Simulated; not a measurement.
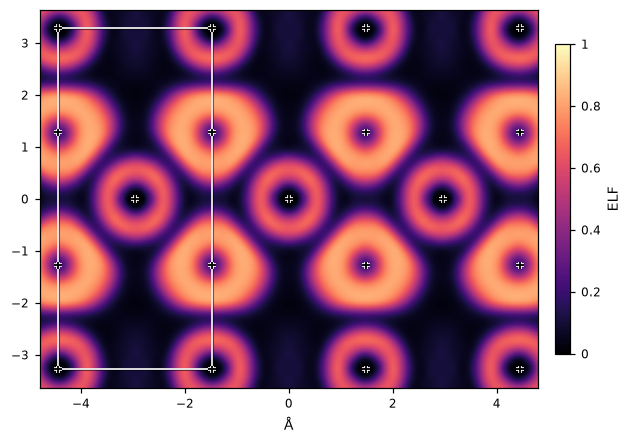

The electron localisation function on a plane through atoms (crosses mark nuclei in the plane).

Computed with an electronic-structure code, DFT PBE, scalar-relativistic, plane waves, PAW.

Candidates:
A. KTaO3, a = 4.02 Å, b = 4.02 Å, c = 4.02 Å, α = 90.00°, β = 90.00°, γ = 90.00°. Space group Pm-3m.
B. ZrO2, a = 4.03 Å, b = 4.03 Å, c = 10.76 Å, α = 90.00°, β = 90.00°, γ = 90.00°. Space group I4₁/amd; a cell that goes back to a database of computed crystals (as listed there, or changed since), not necessarily the ambient phase.
C. TiO2, a = 4.64 Å, b = 4.64 Å, c = 2.96 Å, α = 90.00°, β = 90.00°, γ = 90.00°. Space group P4₂/mnm; computed without spin polarisation.

Which candidate gave the map?

Candidate C: TiO2 on the (11̄0) plane of the conventional cell, which holds Ti and O. Ti–O (1.96 Å): the ELF peaks at about 0.80 in the valence shell of O, 0.6 Å from its nucleus, and is about 0.20 at the midpoint (no localised pair shows between them). Ti–O (2.00 Å): the ELF peaks at about 0.85 in the valence shell of O, 0.6 Å from its nucleus, and is about 0.20 at the midpoint (no localised pair shows between them).

Run times: 3 timed runs behind this (PBE single point; inputs of 5 to 6 atoms) needed 55 to 92 s of wall time each, on one thread of Arm Neoverse V1 or Arm Neoverse V2. Launch command: `dft run input.yaml --threads 1 --pin off --max-ram 2560MiB --backend cpu --events-out ev --progress --plain --runs-dir out`. The hosts were shared, so the times are rough. The program was a development build.
